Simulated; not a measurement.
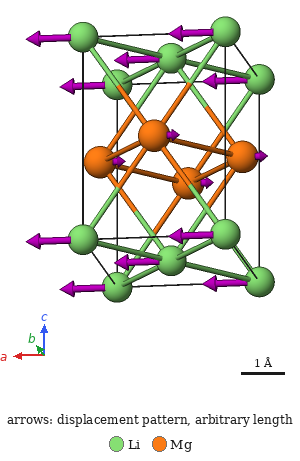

One vibrational mode of crystalline LiMg at the zone centre. The purple arrows are the displacements of the atoms (eigenvector over the root of the mass), of arbitrary overall length and sign. The picture is a ball-and-stick view of the conventional cell (2 times the calculation's cell), seen from a free direction. Lengths and directions refer to the drawn axes.

These are results of DFT r2SCAN, scalar-relativistic, plane waves, PAW, not measurements. Set-up: plane-wave cutoff 500 eV; k-point mesh 14 × 14 × 10; occupations fermi dirac; smearing width 0.15 eV; no spin polarisation.

The frequencies depend somewhat on the k-mesh and the smearing.

> Give the symmetry, activity and frequency of this mode.

This is the B₃u mode at 241 cm⁻¹, optical level 2 of 3, counted from below, infrared-active by symmetry. The Li sublattice moves against the Mg sublattice, along a; the kinetic energy is shared as Li 78 %, Mg 22 %. The crystal is a metal, so free carriers screen the infrared response.

The r2SCAN phonon run behind this took 6.4 min on one thread (processor not recorded). The program was a development build.
